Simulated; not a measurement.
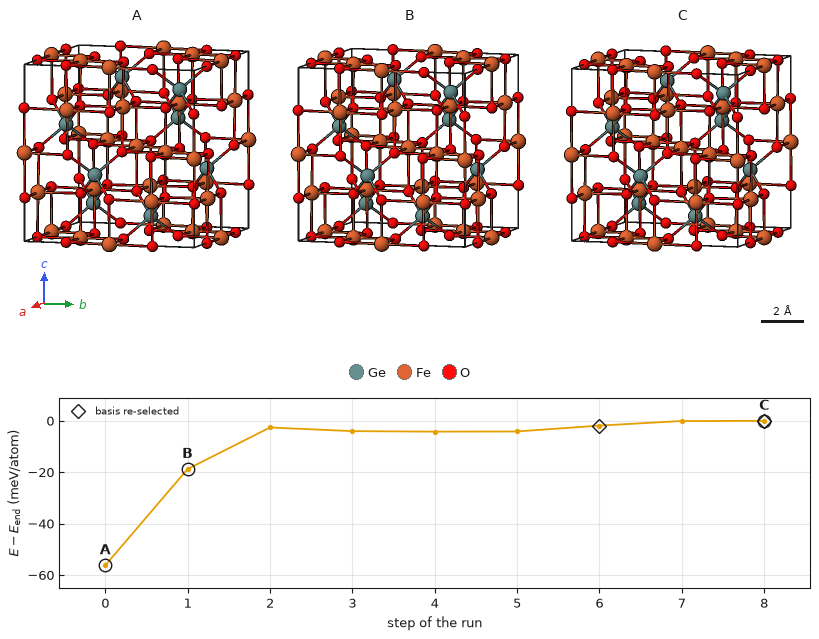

Frames of a relaxation of solid Fe2GeO4 (set up in Fd-3m), marked on the history of the run. Style: ball-and-stick. Shown: the conventional cell (4 times the calculation's cell), slightly off an axis. Lengths and directions refer to the drawn axes.

The start goes back to a measured structure.

The calculation used an electronic-structure code, DFT, PAW plane waves, PBE+U.

Input
```yaml
crystal:
  lattice:
    - [0.0, 4.24405017, 4.24405017]
    - [4.24405017, 0.0, 4.24405017]
    - [4.24405017, 4.24405017, 0.0]
  atoms:
    - { symbol: Ge, position: [0.125, 0.125, 0.125] }
    - { symbol: Ge, position: [0.875, 0.875, 0.875] }
    - { symbol: Fe, position: [0.5, 0.5, 0.5], spin: 4.0 }
    - { symbol: Fe, position: [0.0, 0.5, 0.5], spin: -4.0 }
    - { symbol: Fe, position: [0.5, 0.5, 0.0], spin: 4.0 }
    - { symbol: Fe, position: [0.5, 0.0, 0.5], spin: -4.0 }
    - { symbol: O, position: [0.2466, 0.2466, 0.2466] }
    - { symbol: O, position: [0.2398, 0.7534, 0.7534] }
    - { symbol: O, position: [0.2466, 0.2466, 0.7602] }
    - { symbol: O, position: [0.7534, 0.2398, 0.7534] }
    - { symbol: O, position: [0.7602, 0.2466, 0.2466] }
    - { symbol: O, position: [0.7534, 0.7534, 0.7534] }
    - { symbol: O, position: [0.2466, 0.7602, 0.2466] }
    - { symbol: O, position: [0.7534, 0.7534, 0.2398] }
kpoints:
  mp_grid: { grid: [5, 5, 5], shift: [0, 0, 0] }
magnetization:
  spin_polarized: true
scf:
  occupations: { method: fermi_dirac }
  lower_state_search: "off"
hamiltonian:
  pseudopotentials: { kind: paw }
  xc: pbe
  hubbard:
    projectors: all-electron-ortho-atomic
    sites: [{ species: Fe, l: d, u_eff: 5.69 }]
basis:
  ecutwfc: 420
  fft_grid_basis: typed
relax:
  max_steps: 40
  cell: { p_target: 20.0 }
  f_tol: 0.03
output:
  forces: true
  stress: true
  eigenvalues: true
  bader: true
  populations: true
  elf: true
  write_potential: true
  volumetric_format: npy
  dos:
    e_range: [-12, 8]
    de: 0.05
    projected: { site_lists: { Fe: [Fe], Ge: [Ge], O: [O] } }
  write_density: true
checkpoint:
  read: saved_state
```

Run as
```bash
dft run input.yaml --threads 2 --pin off --max-ram 4096MiB --backend cpu --events-out ev --progress --plain --runs-dir out
```

**Describe the path.**

Over 6 accepted moves (8 points after the start) the energy rises by 56.2 meV per atom. With the target pressure of 20 GPa, the enthalpy E + pV changes by −38.2 meV per atom. Largest force component: 0.049 eV/Å at the start, 0.00096 eV/Å at the end. Pressure: 4.92 GPa at the start and 20.00 GPa at the end. The SCF was repeated twice at an unchanged geometry on a basis and grid sized afresh for the cell, which shifted the energy by 2.3 meV per atom at most. The largest moves relative to the cell, 0.014 Å, are those of 8 atoms (O7, O8, O9, O10 and others). O9 goes along [−2 −2 1]. Fe and Ge stay in place. The volume changes by −6.9 %, with a = b 8.488 → 8.303 Å (−2.2 %), c 8.488 → 8.256 Å (−2.7 %). Near-neighbour distances that change, for instance: Fe3–O14 2.151 → 2.087 Å, Fe3–O10 2.151 → 2.095 Å, Ge1–O11 1.788 → 1.759 Å. The space group (tolerance 0.01 Å) goes from Fd-3m (No. 227) to I4_1/amd (No. 141). Cost: 9.3 min on 2 threads of Intel(R) Xeon(R) Platinum 8259CL CPU @ 2.50GHz (Skylake/Cascade Lake) (shared host), peak memory 1.2 GiB. Energy changes below include the shifts from bases selected anew. From step 0 to 1: volume −5.6 %, energy +37.5 meV per atom. From step 1 to 8: volume −1.4 %, energy +18.7 meV per atom.
